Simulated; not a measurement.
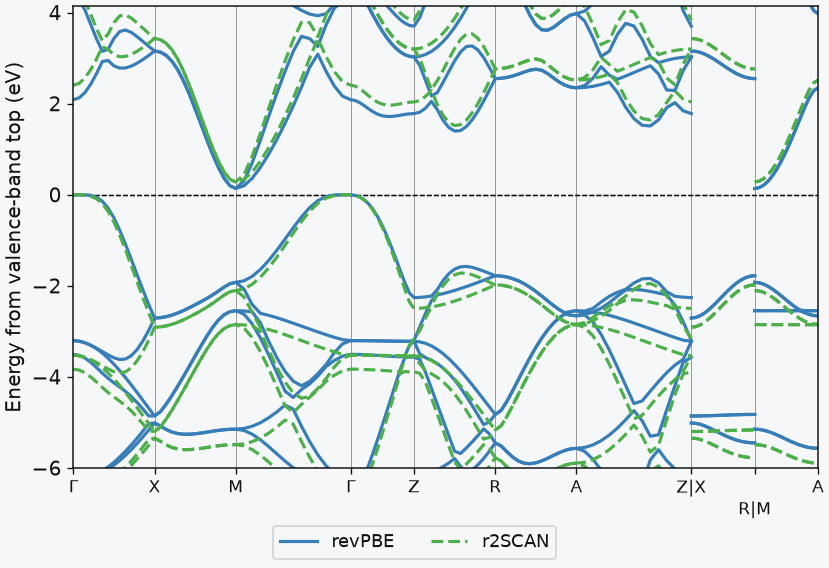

Band structures of SnO, space group P4/nmm, 4 atoms in the cell (a = 3.814 Å, c = 4.887 Å (tetragonal axes)), by two methods on the same cell. Each is counted from its own valence-band top.

What changes from one method to the other?

revPBE gives a gap of 0.14 eV along the path and r2SCAN gives a gap of 0.28 eV along the path. Over the top 3 filled bands the two differ by 0.23 eV on average.

Settings. revPBE: built-in PAW, no spin polarisation, no spin-orbit coupling, 7×7×6 k mesh, 420 eV cutoff, Fermi-Dirac smearing of 0.05 eV. r2SCAN: built-in PAW, no spin polarisation, no spin-orbit coupling, 7×7×6 k mesh, 500 eV cutoff, Fermi-Dirac smearing of 0.05 eV.

The cell is at −0 GPa in r2SCAN and 5 GPa in revPBE. The PAW data sets were made with another functional. LDA, GGA and most meta-GGA functionals understate gaps. The usual form of SnO is litharge (tetragonal).

Timing: of two timed runs behind this (inputs of 4 atoms), the shorter needed 7.5 s of wall time and the longer 37 s, on 2 threads of Arm Neoverse V1 or Intel Xeon at 2.5 GHz (Skylake/Cascade Lake). The hosts were shared with other jobs. The program was a development build.
